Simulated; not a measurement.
Take the following structure.

```
CELL_PARAMETERS angstrom
4.34582 0.00000 0.00000
0.00000 4.39230 0.00000
0.00000 0.00000 6.20394
ATOMIC_POSITIONS crystal
Al 0.00000 0.00000 0.01696
In 0.50000 0.50000 0.48186
As 0.50000 0.00000 0.23079
Sb 0.00000 0.50000 0.77038
```

> Characterise the structure given above.

The solid is AlInSbAs. Space group Pmm2 (No. 25), lattice primitive orthorhombic. Counting shared atoms by their share gives 1 Al, 1 In, 1 Sb, 1 As, or 4 atoms. The coordination shell of Al holds two As and two Sb in a tetrahedral arrangement (2.55 Å to As, 2.68 Å to Sb). Each In atom has two As and two Sb in a tetrahedral arrangement (2.69 Å to As, 2.82 Å to Sb) around it. Each As atom has two Al and two In in a tetrahedral arrangement (2.55 Å to Al, 2.69 Å to In) around it. Each Sb atom is coordinated by two Al and two In in a tetrahedral arrangement (2.68 Å to Al, 2.82 Å to In). The bonds build a three-dimensional framework.

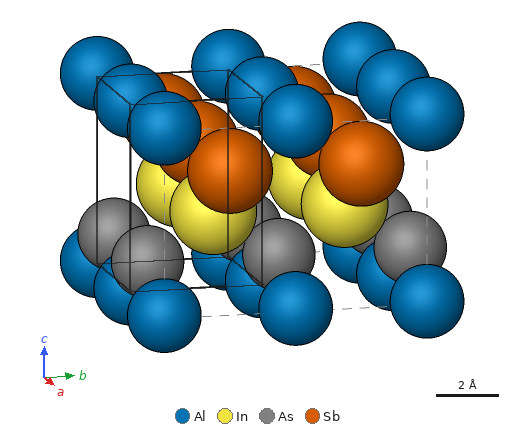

An orthographic space-filling view of the structure, slightly off an axis. Solid lines give the conventional unit cell, repeated here 2×2×1 times.

The model was built from a structure listed in the Materials Project, with elements exchanged, so it need not be a known form of the compound. Earlier steps of the study may have refined or changed the cell and positions. The program was used for an electronic-structure calculation on it.

The run behind this (8 atoms in its input, 3 SCF iterations) took 78 s on one thread of Intel Xeon 6975P-C (Granite Rapids), with a peak memory of 0.78 GiB. The command was `dft run input.yaml --threads 1 --pin off --max-ram 2560MiB --backend cpu --events-out ev --progress --plain --runs-dir out`. The host was shared, and the program was a development build.
